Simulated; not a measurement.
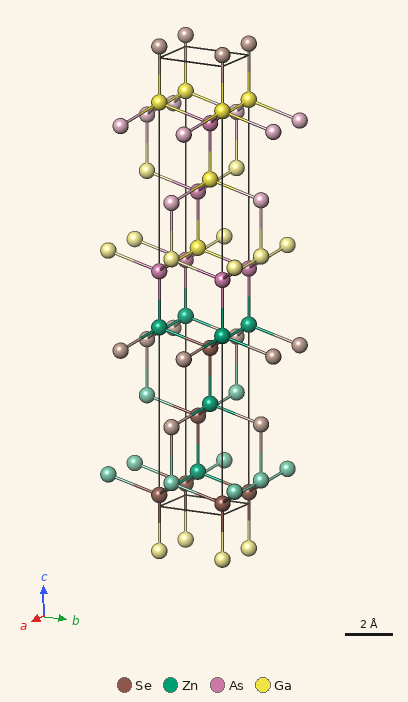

Figure 1. The input geometry (ball-and-stick view of the reduced cell, seen slightly off an axis; neighbours outside the cell are drawn fainter).

**Run report: ZnGaAsSe, geometry relaxation (part 1 of 2)**

ZnGaAsSe (interface cell, 12 atoms in the cell), computed with DFT PBEsol, scalar-relativistic, plane waves, PAW, no spin polarisation.

The structure derives from an entry of the Crystallography Open Database. It belongs to a series of runs on one base structure; here: coherent stack.

Output:
```
Engine: dft, x86_64-unknown-linux-gnu
Pseudopotentials: kind: paw
Pseudopotential: Se, paw, valence charge 16, recommended cutoff 420 eV (normal), Se.paw
Pseudopotential: Zn, paw, valence charge 12, recommended cutoff 420 eV (normal), Zn.paw
Pseudopotential: As, paw, valence charge 15, recommended cutoff 420 eV (normal), As.paw
Pseudopotential: Ga, paw, valence charge 13, recommended cutoff 420 eV (normal), Ga.paw
Functional definition: PBEsol
  exchange = pbesol_x
  correlation = pbesol_c
Crystal: 12 atoms, lattice volume = 269.056 Å³
Basis set: ecut = 420 eV, 5309 PW (Γ), exchange–correlation on 54×54×324 points (8 copies of the dense FFT grid, shifted against one another)
Bands: 101, of which v1, the nominal top of the filled ones, is band 84 counted from 1 (83 counted from 0)
Symmetry: 2 space group operations
Space group: Cm (ITA 8), of the structure as read, at distance tolerance 6.5e-5 Å
k-points: 50 of 162 (time reversal used)
Non-local potential: Se, projectors of the file, l = 0: 2, l = 1: 2, l = 2: 3, l = 3: 1
Non-local potential: Zn, projectors of the file, l = 0: 2, l = 1: 2, l = 2: 3, l = 3: 1
Non-local potential: As, projectors of the file, l = 0: 2, l = 1: 2, l = 2: 3, l = 3: 1
Non-local potential: Ga, projectors of the file, l = 0: 2, l = 1: 2, l = 2: 3, l = 3: 1
PAW form: soft (Blöchl's): semilocal exchange-correlation on the pseudo side does not see the compensation charge
PAW frozen core: Se, regenerated for the run's functional, and the local potential with it (the file was generated under x = pbe(κ = 0.804, μ = 0.2195149727645171), c = pbe(β = 0.06672455060314922))
PAW frozen core: Zn, regenerated for the run's functional, and the local potential with it (the file was generated under x = pbe(κ = 0.804, μ = 0.2195149727645171), c = pbe(β = 0.06672455060314922))
PAW frozen core: As, regenerated for the run's functional, and the local potential with it (the file was generated under x = pbe(κ = 0.804, μ = 0.2195149727645171), c = pbe(β = 0.06672455060314922))
PAW frozen core: Ga, regenerated for the run's functional, and the local potential with it (the file was generated under x = pbe(κ = 0.804, μ = 0.2195149727645171), c = pbe(β = 0.06672455060314922))
PAW one-centre angular grid: Se, 590 points (default); XC on 64 Gauss nodes
PAW one-centre angular grid: Zn, 590 points (default); XC on 64 Gauss nodes
PAW one-centre angular grid: As, 590 points (default); XC on 64 Gauss nodes
PAW one-centre angular grid: Ga, 590 points (default); XC on 64 Gauss nodes
Initial density: superposition of atomic densities (neutral atoms: chi_scale 0, normalization atom), corrected by the library's trained network
Initial wavefunctions: pseudopotential atomic-orbital guess
Functional: x = pbesol(κ = 0.804, μ = 0.12345679012345678), c = pbesol(β = 0.046)
SCF iter   1: F=—  HF=-51789.735999 eV  |F-HF|=—  |Δ(HF+E_count)|=         —  Δρ=3.79e-3  dr2=7.87e-2  ethr=1.77e-3  ⟨swp⟩=6.0  Hψ=19004  notcnv=0  defer=6
preconditioner: auto → Resta (q_TF=auto, 2.522 Å⁻¹)  ε∞=4.4  [insulator: Δε(μ)=0.284 eV  Ē_g=12.695 eV  σ=0.020 eV  W_gap=1.00  n_scr=80 (ndim 8)  ℏωp=23.5 eV  f_vac=0.098  D(μ)=0.00/eV (n_scr^D=0)  ε∞_Penn≈4.4]
SCF iter   2: F=—  HF=-51789.713630 eV  |F-HF|=—  |Δ(HF+E_count)|=   2.24e-2  Δρ=1.69e-3  dr2=1.35e-2  ethr=4.68e-5  ⟨swp⟩=2.0  Hψ=7861  notcnv=0  defer=489
SCF iter   3: F=—  HF=-51789.711281 eV  |F-HF|=—  |Δ(HF+E_count)|=   2.35e-3  Δρ=1.12e-3  dr2=3.71e-3  ethr=8.03e-6  ⟨swp⟩=2.0  Hψ=6814  notcnv=0  defer=489
SCF iter   4: F=—  HF=-51789.710568 eV  |F-HF|=—  |Δ(HF+E_count)|=   7.12e-4  Δρ=4.68e-4  dr2=6.86e-4  ethr=2.21e-6  ⟨swp⟩=2.0  Hψ=6484  notcnv=0  defer=489
SCF iter   5: F=—  HF=-51789.710592 eV  |F-HF|=—  |Δ(HF+E_count)|=   2.36e-5  Δρ=1.66e-4  dr2=1.03e-4  ethr=4.08e-7  ⟨swp⟩=2.0  Hψ=6341  notcnv=0  defer=489
SCF iter   6: F=—  HF=-51789.710666 eV  |F-HF|=—  |Δ(HF+E_count)|=   7.41e-5  Δρ=7.33e-5  dr2=1.21e-5  ethr=6.11e-8  ⟨swp⟩=2.0  Hψ=7187  notcnv=0  defer=489
SCF iter   7: F=—  HF=-51789.710733 eV  |F-HF|=—  |Δ(HF+E_count)|=   6.74e-5  Δρ=2.42e-5  dr2=1.15e-6  ethr=7.23e-9  ⟨swp⟩=2.0  Hψ=8858  notcnv=0  defer=489
SCF iter   8: F=—  HF=-51789.710734 eV  |F-HF|=—  |Δ(HF+E_count)|=   1.06e-6  Δρ=1.20e-5  dr2=3.05e-7  ethr=6.86e-10  ⟨swp⟩=2.0  Hψ=7273  notcnv=0  defer=489
SCF iter   9: F=-51789.710735 eV  HF=-51789.710735 eV  |F-HF|=1.18e-8  |Δ(HF+E_count)|=   1.25e-7  Δρ=4.35e-6  dr2=4.01e-8  ethr=5.95e-11  ⟨swp⟩=13.4  Hψ=41080  notcnv=0
SCF 1 converged in 9 iterations: F = -51789.710735 eV  dr2 = 4.01e-8
  Residual-converged pass: ⟨swp⟩=1.0  Hψ=5250  notcnv=0  max |occ|·‖R‖ = 7.1e-9 eV (tolerance 1.0e-8 eV)  dr2=4.01e-8  dr2_onsite=2.64e-8  max |Δocc| = 2.7e-21
  greatest PAW one-centre occupation: 1.000 electrons in one spin orbital (limit 2), on the Se atom at site 0 (counted from 0), in its partial waves of l = 2
relax step   1: F+E_penalty+E_count = -51789.71073452 eV  Δ(F+E_penalty+E_count) = +0.000e0 eV  max|allowed force component| = 4.003e-1 eV/Å  Δτ_max = 0.0000 Å  P = +0.384 GPa  Ω = 269.056 Å³  fix = [a, b, gamma]  reactions: a +0.466, b +0.466 GPa; gamma -0.270 GPa/rad  (9 SCF iters, dr2 threshold 1.00e-7 eV, accepted)
Crystal: 12 atoms, lattice volume = 269.386 Å³
Initial density: handed on by an earlier stage of this run
Initial wavefunctions: those handed on with the density
iter 1 solved again at ethr=1.02e-5 eV; its pass at ethr=3.10e-3 eV (dr2=1.72e-2 eV) is discarded
SCF iter   1: F=—  HF=-51789.750629 eV  |F-HF|=—  |Δ(HF+E_count)|=         —  Δρ=2.50e-3  dr2=1.74e-2  ethr=1.02e-5  ⟨swp⟩=2.5  Hψ=18610  notcnv=0
preconditioner: auto → Resta (q_TF=auto, 2.522 Å⁻¹)  ε∞=4.4  [insulator: Δε(μ)=0.349 eV  Ē_g=12.716 eV  σ=0.020 eV  W_gap=1.00  n_scr=80 (ndim 8)  ℏωp=23.5 eV  f_vac=0.087  D(μ)=0.00/eV (n_scr^D=0)  ε∞_Penn≈4.4]
SCF iter   2: F=—  HF=-51789.747092 eV  |F-HF|=—  |Δ(HF+E_count)|=   3.54e-3  Δρ=1.22e-3  dr2=2.20e-3  ethr=1.02e-5  ⟨swp⟩=2.6  Hψ=6339  notcnv=0
SCF iter   3: F=—  HF=-51789.746549 eV  |F-HF|=—  |Δ(HF+E_count)|=   5.42e-4  Δρ=3.65e-4  dr2=3.64e-4  ethr=1.31e-6  ⟨swp⟩=2.0  Hψ=8573  notcnv=0
SCF iter   4: F=—  HF=-51789.746577 eV  |F-HF|=—  |Δ(HF+E_count)|=   2.81e-5  Δρ=1.72e-4  dr2=8.22e-5  ethr=2.17e-7  ⟨swp⟩=2.0  Hψ=7750  notcnv=0
SCF iter   5: F=—  HF=-51789.746557 eV  |F-HF|=—  |Δ(HF+E_count)|=   2.09e-5  Δρ=8.54e-5  dr2=2.05e-5  ethr=4.90e-8  ⟨swp⟩=2.0  Hψ=7746  notcnv=0
SCF iter   6: F=—  HF=-51789.746551 eV  |F-HF|=—  |Δ(HF+E_count)|=   5.36e-6  Δρ=2.24e-5  dr2=2.14e-6  ethr=1.22e-8  ⟨swp⟩=2.0  Hψ=6706  notcnv=0
SCF iter   7: F=-51789.746551 eV  HF=-51789.746551 eV  |F-HF|=4.07e-8  |Δ(HF+E_count)|=   2.63e-7  Δρ=1.16e-5  dr2=4.14e-7  ethr=7.14e-10  ⟨swp⟩=10.9  Hψ=44246  notcnv=0
SCF 2 converged in 7 iterations: F = -51789.746551 eV  dr2 = 4.14e-7
  greatest PAW one-centre occupation: 1.000 electrons in one spin orbital (limit 2), on the Se atom at site 4 (counted from 0), in its partial waves of l = 2
relax step   2: F+E_penalty+E_count = -51789.74655139 eV  Δ(F+E_penalty+E_count) = -3.582e-2 eV  max|allowed force component| = 1.228e-1 eV/Å  Δτ_max = 0.0353 Å  P = +0.319 GPa  Ω = 269.386 Å³  energy of the carried Pulay correction = -8.437e-5 eV  fix = [a, b, gamma]  reactions: a +0.461, b +0.461 GPa; gamma -0.266 GPa/rad  (7 SCF iters, dr2 threshold 1.20e-6 eV, accepted)
Crystal: 12 atoms, lattice volume = 269.864 Å³
Basis set: ecut = 420 eV, 5345 PW (Γ), exchange–correlation on 54×54×324 points (8 copies of the dense FFT grid, shifted against one another)
iter 1 solved again at ethr=2.05e-6 eV; its pass at ethr=3.10e-3 eV (dr2=3.45e-3 eV) is discarded
SCF iter   1: F=—  HF=-51789.749912 eV  |F-HF|=—  |Δ(HF+E_count)|=         —  Δρ=1.05e-3  dr2=3.53e-3  ethr=2.05e-6  ⟨swp⟩=3.0  Hψ=18224  notcnv=0
preconditioner: auto → Resta (q_TF=auto, 2.521 Å⁻¹)  ε∞=4.4  [insulator: Δε(μ)=0.379 eV  Ē_g=12.707 eV  σ=0.020 eV  W_gap=1.00  n_scr=80 (ndim 8)  ℏωp=23.5 eV  f_vac=0.088  D(μ)=0.00/eV (n_scr^D=0)  ε∞_Penn≈4.4]
SCF iter   2: F=—  HF=-51789.749241 eV  |F-HF|=—  |Δ(HF+E_count)|=   6.71e-4  Δρ=4.79e-4  dr2=3.02e-4  ethr=2.05e-6  ⟨swp⟩=2.0  Hψ=6011  notcnv=0
SCF iter   3: F=—  HF=-51789.749228 eV  |F-HF|=—  |Δ(HF+E_count)|=   1.35e-5  Δρ=1.46e-4  dr2=3.61e-5  ethr=1.80e-7  ⟨swp⟩=2.1  Hψ=8762  notcnv=0
SCF iter   4: F=—  HF=-51789.749232 eV  |F-HF|=—  |Δ(HF+E_count)|=   3.72e-6  Δρ=4.73e-5  dr2=5.78e-6  ethr=2.15e-8  ⟨swp⟩=2.0  Hψ=8750  notcnv=0
SCF iter   5: F=—  HF=-51789.749232 eV  |F-HF|=—  |Δ(HF+E_count)|=   1.42e-7  Δρ=3.07e-5  dr2=2.06e-6  ethr=5.61e-10  ⟨swp⟩=12.0  Hψ=47547  notcnv=0
SCF iter   6: F=-51789.749231 eV  HF=-51789.749231 eV  |F-HF|=7.52e-8  |Δ(HF+E_count)|=   7.18e-7  Δρ=7.97e-6  dr2=2.09e-7  ethr=5.61e-10  ⟨swp⟩=10.0  Hψ=42507  notcnv=0
SCF 3 converged in 6 iterations: F = -51789.749231 eV  dr2 = 2.09e-7
relax step   3: F+E_penalty+E_count = -51789.74923090 eV  Δ(F+E_penalty+E_count) = -2.680e-3 eV  max|allowed force component| = 2.271e-2 eV/Å  Δτ_max = 0.0161 Å  P = +0.210 GPa  Ω = 269.864 Å³  energy of the carried Pulay correction = -2.065e-4 eV  fix = [a, b, gamma]  reactions: a +0.342, b +0.342 GPa; gamma -0.198 GPa/rad  (6 SCF iters, dr2 threshold 9.42e-7 eV, accepted)
Crystal: 12 atoms, lattice volume = 269.823 Å³
iter 1 solved again at ethr=1.70e-7 eV; its pass at ethr=3.10e-3 eV (dr2=2.86e-4 eV) is discarded
SCF iter   1: F=—  HF=-51789.749343 eV  |F-HF|=—  |Δ(HF+E_count)|=         —  Δρ=3.38e-4  dr2=2.86e-4  ethr=1.70e-7  ⟨swp⟩=2.1  Hψ=16988  notcnv=0
preconditioner: auto → Resta (q_TF=auto, 2.521 Å⁻¹)  ε∞=4.4  [insulator: Δε(μ)=0.393 eV  Ē_g=12.708 eV  σ=0.020 eV  W_gap=1.00  n_scr=80 (ndim 8)  ℏωp=23.5 eV  f_vac=0.087  D(μ)=0.00/eV (n_scr^D=0)  ε∞_Penn≈4.4]
SCF iter   2: F=—  HF=-51789.749280 eV  |F-HF|=—  |Δ(HF+E_count)|=   6.24e-5  Δρ=1.61e-4  dr2=3.50e-5  ethr=1.70e-7  ⟨swp⟩=2.0  Hψ=5419  notcnv=0
SCF iter   3: F=—  HF=-51789.749275 eV  |F-HF|=—  |Δ(HF+E_count)|=   4.74e-6  Δρ=4.60e-5  dr2=4.02e-6  ethr=2.08e-8  ⟨swp⟩=2.0  Hψ=9250  notcnv=0
SCF iter   4: F=—  HF=-51789.749332 eV  |F-HF|=—  |Δ(HF+E_count)|=   5.64e-5  Δρ=2.04e-5  dr2=8.90e-7  ethr=2.39e-9  ⟨swp⟩=2.0  Hψ=9230  notcnv=0
SCF iter   5: F=—  HF=-51789.749332 eV  |F-HF|=—  |Δ(HF+E_count)|=   1.62e-7  Δρ=9.24e-6  dr2=2.26e-7  ethr=5.30e-10  ⟨swp⟩=2.0  Hψ=7727  notcnv=0
SCF iter   6: F=-51789.749332 eV  HF=-51789.749332 eV  |F-HF|=4.27e-9  |Δ(HF+E_count)|=   5.93e-8  Δρ=2.33e-6  dr2=2.21e-8  ethr=1.92e-11  ⟨swp⟩=6.4  Hψ=32135  notcnv=0
SCF 4 converged in 6 iterations: F = -51789.749332 eV  dr2 = 2.21e-8
relax step   4: F+E_penalty+E_count = -51789.74933160 eV  Δ(F+E_penalty+E_count) = -1.007e-4 eV  max|allowed force component| = 4.739e-3 eV/Å  Δτ_max = 0.0050 Å  P = +0.219 GPa  Ω = 269.823 Å³  energy of the carried Pulay correction = -1.960e-4 eV  fix = [a, b, gamma]  reactions: a +0.340, b +0.340 GPa; gamma -0.197 GPa/rad  (6 SCF iters, dr2 threshold 3.22e-8 eV, accepted)
Initial wavefunctions: pseudopotential atomic-orbital guess (no wavefunctions were taken with the density)
iter 1 solved again at ethr=1.25e-7 eV; its pass at ethr=3.10e-3 eV (dr2=2.10e-4 eV) is discarded
SCF iter   1: F=—  HF=-51789.749039 eV  |F-HF|=—  |Δ(HF+E_count)|=         —  Δρ=1.32e-4  dr2=1.00e-6  ethr=1.25e-7  ⟨swp⟩=2.7  Hψ=31208  notcnv=0
preconditioner: auto → Resta (q_TF=auto, 2.521 Å⁻¹)  ε∞=4.4  [insulator: Δε(μ)=0.390 eV  Ē_g=12.708 eV  σ=0.020 eV  W_gap=1.00  n_scr=80 (ndim 8)  ℏωp=23.5 eV  f_vac=0.087  D(μ)=0.00/eV (n_scr^D=0)  ε∞_Penn≈4.4]
SCF iter   2: F=—  HF=-51789.749427 eV  |F-HF|=—  |Δ(HF+E_count)|=   3.88e-4  Δρ=6.68e-5  dr2=2.82e-7  ethr=5.98e-10  ⟨swp⟩=2.0  Hψ=8389  notcnv=0
SCF iter   3: F=—  HF=-51789.749540 eV  |F-HF|=—  |Δ(HF+E_count)|=   1.13e-4  Δρ=6.32e-6  dr2=3.99e-8  ethr=1.68e-10  ⟨swp⟩=2.0  Hψ=7728  notcnv=0
SCF iter   4: F=—  HF=-51789.749540 eV  |F-HF|=—  |Δ(HF+E_count)|=   4.10e-7  Δρ=6.07e-7  dr2=1.09e-9  ethr=2.37e-11  ⟨swp⟩=2.0  Hψ=8994  notcnv=0
SCF iter   5: F=-51789.749540 eV  HF=-51789.749540 eV  |F-HF|=1.60e-10  |Δ(HF+E_count)|=  5.17e-10  Δρ=3.52e-7  dr2=4.80e-10  ethr=1.00e-12  ⟨swp⟩=6.9  Hψ=26767  notcnv=0
SCF 5 converged in 5 iterations: F = -51789.749540 eV  dr2 = 4.80e-10
relax step   5: F+E_penalty+E_count = -51789.74954026 eV  Δ(F+E_penalty+E_count) = -2.087e-4 eV  max|allowed force component| = 4.754e-3 eV/Å  Δτ_max = 0.0000 Å  P = +0.219 GPa  Ω = 269.823 Å³  fix = [a, b, gamma]  reactions: a +0.339, b +0.339 GPa; gamma -0.196 GPa/rad  stress off target by 2.21e-2 GPa on what of the cell is left free  SCF on the basis re-selected at this cell (its energy is not comparable with the rows above)  (5 SCF iters)
```

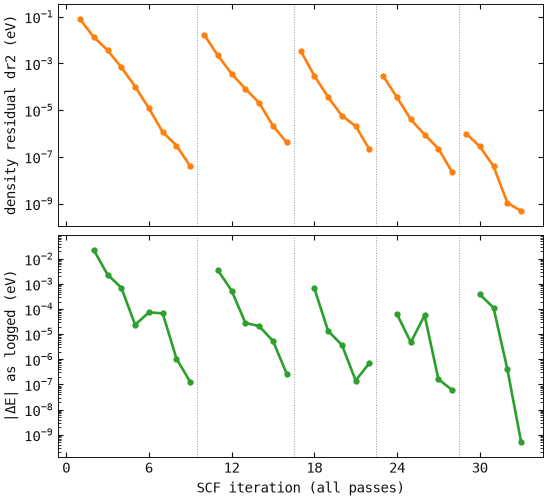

Figure 2. Convergence of the self-consistent field: density residual dr2 and size of the energy change against the SCF iteration. The dotted lines part the SCF passes of the relaxation: geometry steps, rejected trials and re-solves on a re-selected basis. The 5 passes take 5 to 9 iterations each, 33 in all.

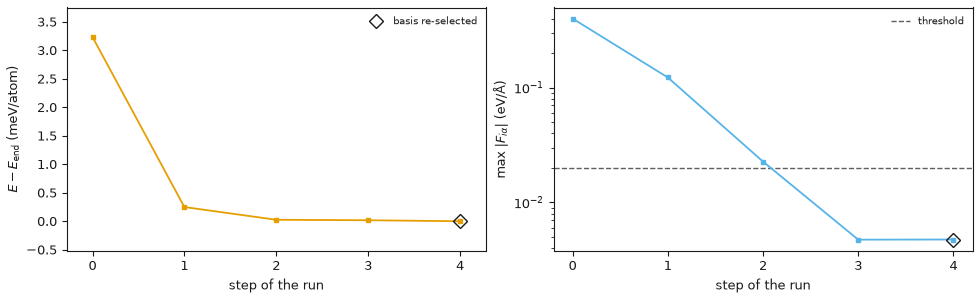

Figure 3. Progress of the relaxation, step by step (the first geometry is step 0 here and step 1 in the log).

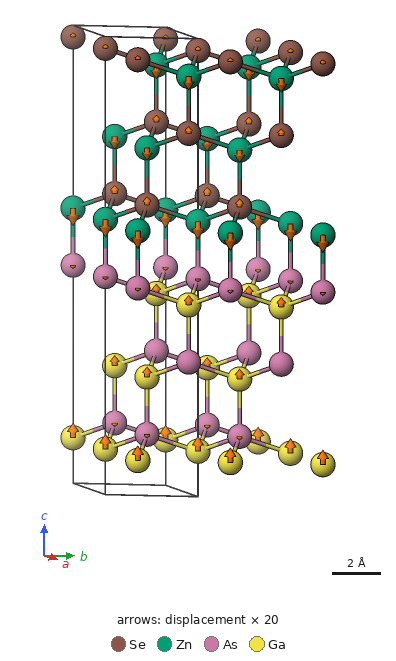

Figure 4. The starting structure with the displacements (without the part carried along by the change of the cell) as orange arrows, magnified 20 times (ball-and-stick view of the reduced cell, repeated 2 × 2 × 1, seen slightly off an axis). The largest move relative to the cell is that of Zn6, 0.039 Å. By element the largest moves are Zn 0.039 Å, Ga 0.033 Å, Se 0.019 Å, As 0.009 Å. The volume changes by +0.3 %, with a = b stay at 3.983 Å, c 19.581 → 19.637 Å (+0.3 %). Among the contacts that change: Zn2–Se3 2.439 → 2.400 Å, Ga10–As11 2.450 → 2.489 Å, Se1–Ga12 2.445 → 2.474 Å, Zn6–As7 2.445 → 2.420 Å. After 3 geometry steps the energy has fallen by 3.2 meV per atom. Largest force component: 0.4 eV/Å at the start, 0.0048 eV/Å at the end. The pressure goes from 0.38 to 0.22 GPa. A last SCF at the same geometry on a re-selected plane-wave basis shifts the energy by next to nothing (0.0 meV per atom). (Atoms are counted from 1 in the order of the input.)

```
basis re-selected at this cell: Δ(F+E_penalty+E_count) = -2.087e-4 eV, ΔP = -0.000 GPa vs the last step (what re-selecting the basis moved, of the pressure what is left beyond the Pulay correction that the steps carried, after the strain that the cell walked since its last selection, with what the two solves' SCF thresholds leave and, on support functions, any second-order correction that the steps lacked; it is no measure of the basis error at this ecutwfc). This SCF's stress stands 2.21e-2 GPa from its target on what of the cell is left free (relax.cell.stress_tol is 1.50e-1 GPa) and its largest allowed force component is 4.75e-3 eV/Å (relax.f_tol is 2.00e-2 eV/Å): within both
SCF converged after 5 iterations
Free energy (F): -51789.749540 eV
Harris-Foulkes:  -51789.749540 eV  (|F-HF|=1.60e-10)
Internal energy: -51789.749540 eV  (E = F + TS)
E sigma→0 (E₀):  -51789.749540 eV
Fermi energy:    8.091915 eV
--- Per-component energies (eV) ---
  E_band       = -2092.779752
  E_kinetic    = 1409.431783
  E_local      = -24868.126106  (includes V_loc(G=0)·N_el)
  E_nonlocal   = -659.630898
  E_hartree    = 11982.878934
  E_xc         = -1159.392414
  E_vxc        = -864.963172  (∫ρ·V_xc dr)
  E_paw        = -22203.746310  (= ΣΔE_a)
  E_vpaw       = -1075.247279  (= ΣTr[D̂ρ^β])
  E_aug_tail   = -0.003092  (compensation charges beyond the density's cutoff)
  E_ewald      = -16302.067073
  E_core_change = 10.905636  (= ΣΔE_core)
  E_smearing   = -0.000000  (= −TS)
  E_closure    = -0.000000  (closes the sum)
  Σ components = -51789.749540   (vs F -51789.749540, Δ=0.00e0)
--- Forces (eV/Å), atoms counted from 1 ---
  atom   1  Se    -0.00000055     0.00000032    -0.00128394
  atom   2  Zn     0.00000145    -0.00000083     0.00202475
  atom   3  Se    -0.00000184     0.00000106    -0.00062806
  atom   4  Zn     0.00000232    -0.00000134     0.00031434
  atom   5  Se    -0.00000417     0.00000241    -0.00329975
  atom   6  Zn     0.00000642    -0.00000370     0.00023746
  atom   7  As    -0.00000376     0.00000217    -0.00186275
  atom   8  Ga     0.00000143    -0.00000082     0.00356749
  atom   9  As    -0.00000009     0.00000005    -0.00424960
  atom  10  Ga    -0.00000052     0.00000030     0.00402661
  atom  11  As    -0.00000125     0.00000072    -0.00359861
  atom  12  Ga     0.00000058    -0.00000034     0.00475450
  max |Σ_I F_I| component: 2.45e-6 eV/Å
--- Stress (GPa, compression-positive) ---
        0.339286       0.000308      -0.000008
        0.000308       0.339642       0.000004
       -0.000008       0.000004      -0.022071
  P = ⅓ Tr σ = 0.2190 GPa (2.190 kbar)
--- Band table (eV; the first three rows and the last of 50) ---
```

Timing: a run of the PBEsol cell relaxation behind this (12 atoms in its input) took 9 min of wall time on 2 threads of Intel Xeon Platinum 8259CL (Skylake/Cascade Lake), with a peak memory of 1.4 GiB. The command was `dft run input.yaml --threads 2 --pin off --max-ram 5120MiB --backend cpu --events-out ev --progress --plain --runs-dir out`. The host was shared, so the time is rough. The program was a development build.
